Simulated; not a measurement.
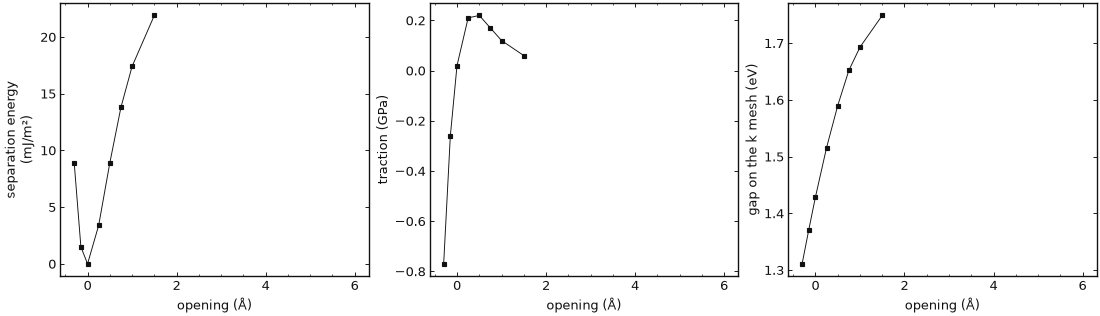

The picture above shows the separation energy, traction and gap on the k mesh against opening for Ga₂SeS, space group P-3m1 (No. 164).

The given structure:
```yaml
crystal:
  lattice:
    - [-3.65784, 0.00000, 0.00000]
    - [-1.82892, -3.16778, 0.00000]
    - [0.00000, 0.00000, 16.20976]
  atoms:
    - { symbol: Ga, position: [0.33333, 0.33333, 0.31881] }
    - { symbol: Ga, position: [0.66667, 0.66667, 0.68119] }
    - { symbol: Ga, position: [0.66667, 0.66667, 0.83137] }
    - { symbol: Ga, position: [0.33333, 0.33333, 0.16863] }
    - { symbol: Se, position: [0.66667, 0.66667, 0.39365] }
    - { symbol: Se, position: [0.33333, 0.33333, 0.60635] }
    - { symbol: S, position: [0.33333, 0.33333, 0.89575] }
    - { symbol: S, position: [0.66667, 0.66667, 0.10425] }
```

Calculation: rigid opening of a crystal across a plane by lengthening cell vector c along the normal, one cut a cell, unrelaxed, by plane-wave density functional theory with PAW datasets, free energies less that of the undisturbed cell; scalar-relativistic. Level: PBEsol, no spin polarisation.

- wave cutoff: 420 eV
- k mesh: 8×8×2
- occupations: Gaussian
- smearing width: 0.05 eV
- k shift: (0, 0, 0) (mesh steps)
- start: relaxed
- height of the cut: 0 (fraction of cell vector c)

The points at opening 2.00 Å, 3.00 Å, 4.50 Å and 6.00 Å are left out of the plot. What values does the calculation give there?

| opening (Å) | separation energy (mJ/m²) | traction (GPa) | gap on the k mesh (eV) |
| --- | --- | --- | --- |
| 2.00 | 24.1 | 0.03 | 1.785 |
| 3.00 | 26.0 | 0.01 | 1.824 |
| 4.50 | 26.6 | 0.00 | 1.843 |
| 6.00 | 26.7 | 0.00 | 1.848 |

Cost: 12 of the runs behind this (PBEsol single point; inputs of 8 atoms) needed 5.8 to 8.5 s of wall time each (median 6.3 s), on 2 threads of Arm Neoverse V1. Launch command: `dft run input.yaml --threads 2 --pin off --max-ram 5120MiB --backend cpu --events-out ev --progress --plain --runs-dir out`. The hosts were shared with other jobs. The program was a development build.
